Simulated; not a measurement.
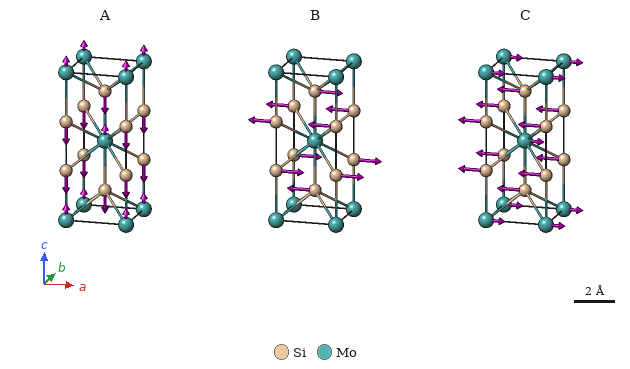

Modes of a crystal of Si2Mo, space group I4/mmm (No. 139), at the zone centre (one member of each degenerate set). Displacements are drawn as purple arrows; their common scale and sign are arbitrary. Style: ball-and-stick. Shown: the conventional cell (2 times the calculation's cell), slightly off an axis. Lengths and directions refer to the drawn axes.

Method: DFT PBEsol, scalar-relativistic, plane waves, PAW.

### Give the symmetry species and the selection rules of each.

A is A₂u, infrared-active by symmetry (318 cm⁻¹). B is E_g, Raman-active by symmetry (333 cm⁻¹). C is E_u, infrared-active by symmetry (278 cm⁻¹). The crystal has a centre of inversion, so no mode is both. In a metal the free carriers screen the infrared response.

Cost: the PBEsol phonon run behind this took 2.4 min of wall time on 2 threads of Arm Neoverse V2, with a peak memory of 1.7 GiB. The host was shared, so the time is rough. The program was a development build.
